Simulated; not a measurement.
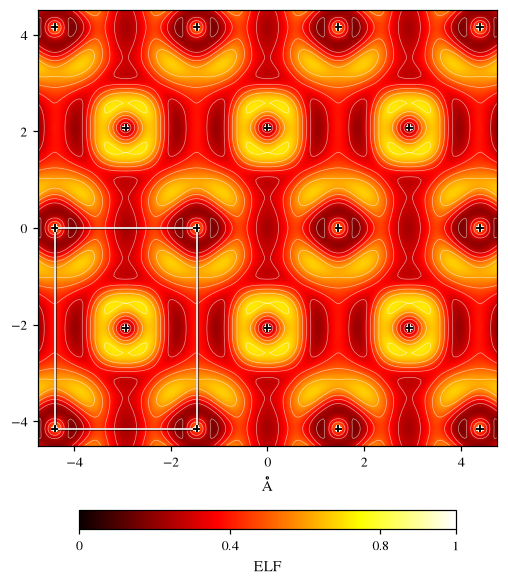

The ELF on a plane through atoms (crosses mark nuclei in the plane).

Theory: DFT, LDA, PAW with the program's default frozen-core files, scalar-relativistic.

Candidates:
A. FeNi, a = 2.53 Å, b = 2.53 Å, c = 7.16 Å, α = 90.00°, β = 90.00°, γ = 90.00°. Space group P4/mmm; computed pressure about −19 GPa in this cell; the program warned that a starting moment wasn't kept; spin-polarised.
B. SiOs, a = 2.94 Å, b = 2.94 Å, c = 2.94 Å, α = 90.00°, β = 90.00°, γ = 90.00°. Space group Pm-3m; a cell that goes back to a database of computed crystals (as listed there, or changed since), not necessarily the ambient phase; computed pressure about −6 GPa in this cell; the program warned that a starting moment wasn't kept; spin-polarised, but the moments vanished.

### Which system is this?

Candidate B: SiOs on the (101) plane of the conventional cell, which holds Si and Os. Si–Os (2.54 Å): the ELF peaks at about 0.65 in the valence shell of Si, 0.9 Å from its nucleus, and is about 0.50 at the midpoint.

Timing: of two timed runs behind this (inputs of 2 to 4 atoms), the shorter took 2.8 s of wall time and the longer 24 s, on 1 to 2 threads of Arm Neoverse V2 or Intel Xeon 6975P-C (Granite Rapids). The hosts were shared, and the program was a development build.
